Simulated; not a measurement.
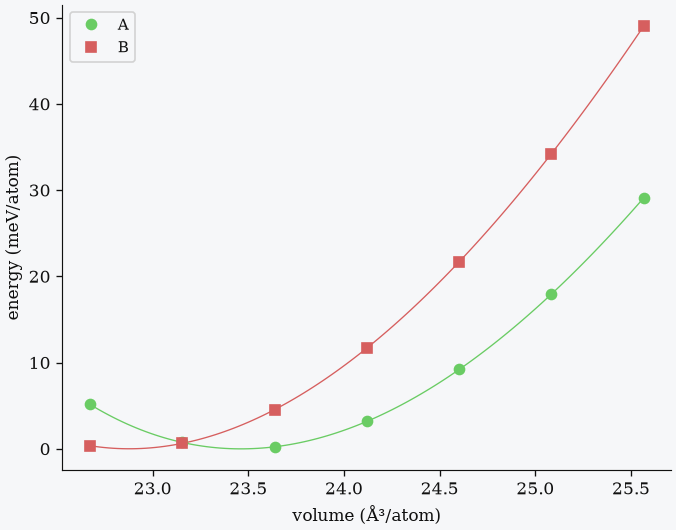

The figure compares two calculations of the energy against volume, each curve from its own zero. The first is for GaSb, space group I-4m2 (No. 119).

The cell holds 2 atoms.

Method: all-electron LAPW DFT, no spin polarisation; energies at scaled volumes of the given cell, shape and fractions fixed, counted from the fit's minimum, third-order Birch-Murnaghan fit. Level: PBEsol.

- k mesh: 10×10×10
- occupations: Fermi–Dirac
- smearing width: 0.05 eV
- potentials: all electron LAPW, scalar relativistic
- program settings: basis error eV/atom 0.001

In the second, the level changes from PBEsol to r2SCAN. The second calculation uses k mesh 10×10×10.

Which of A and B is the second calculation, and what did the change do?

Answer. A. The equilibrium volume rises from 22.88 to 23.46 Å³/atom (+2.5 %) and the bulk modulus falls from 61.3 to 58.3 GPa (−4.9 %).

For both, limits of the calculation: the atomic fractions, and in a volume scan the shape, are frozen while scaling, which makes layered, chain and framework solids too stiff.

V0 and the bulk modulus come from third-order Birch–Murnaghan fits.

Wall times with 2 atoms in the input: PBEsol equation of state, 5.5 min; r2SCAN equation of state, 6.6 min. They ran on one thread of Arm Neoverse V1. The times give a sense of scale, and aren't a controlled comparison. The hosts were shared, and the program was a development build.
